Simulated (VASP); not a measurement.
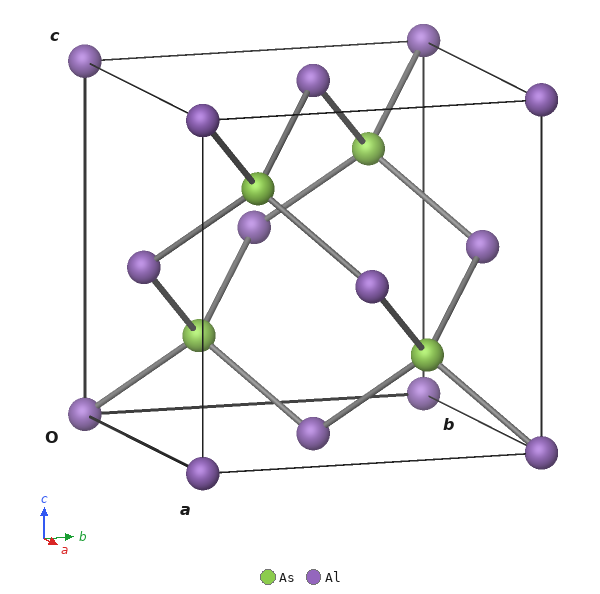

Crystal: AlAs, the geometry relaxed with VASP Kohn-Sham DFT of a periodic cell, HSE06, VASP PAW PBE potentials, recommended in VASP 6.6.1. One unit cell is drawn above. All values are computed from the atomic coordinates in the standard setting (tolerance 0.002 Å).

```cif
data_structure
_symmetry_space_group_name_H-M 'P 1'
_symmetry_Int_Tables_number 1
_cell_length_a 5.6831
_cell_length_b 5.6831
_cell_length_c 5.6831
_cell_angle_alpha 90.000
_cell_angle_beta 90.000
_cell_angle_gamma 90.000
_cell_volume 183.55
loop_
_atom_site_label
_atom_site_type_symbol
_atom_site_fract_x
_atom_site_fract_y
_atom_site_fract_z
_atom_site_occupancy
As1 As 0.25000 0.25000 0.25000 1
Al1 Al 0.00000 0.00000 0.00000 1
As2 As 0.25000 0.75000 0.75000 1
Al2 Al 0.00000 0.50000 0.50000 1
As3 As 0.75000 0.25000 0.75000 1
Al3 Al 0.50000 0.00000 0.50000 1
As4 As 0.75000 0.75000 0.25000 1
Al4 Al 0.50000 0.50000 0.00000 1
```

Q: What is its point group?

A: -43m (Td), order 24, cubic system: three −4 axes, four threefold axes, six mirror planes.

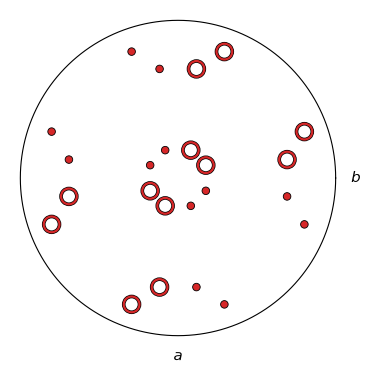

Stereographic projection: filled dots lie in the upper hemisphere, open rings in the lower. The poles are one general form. The c axis points at the viewer.

Q: What does this class allow?

A: Class -43m is not centrosymmetric; not polar, but piezoelectricity is allowed; it is not chiral. Its Laue class is m-3m.

Run time: the HSE06 cell relaxation behind this (2 atoms in its input) took 2 min of wall time on one MPI rank of Intel Xeon 6975P-C (Granite Rapids). Command: `mpirun -np 1 vasp_std > vasp.out`. The host was shared with other jobs.
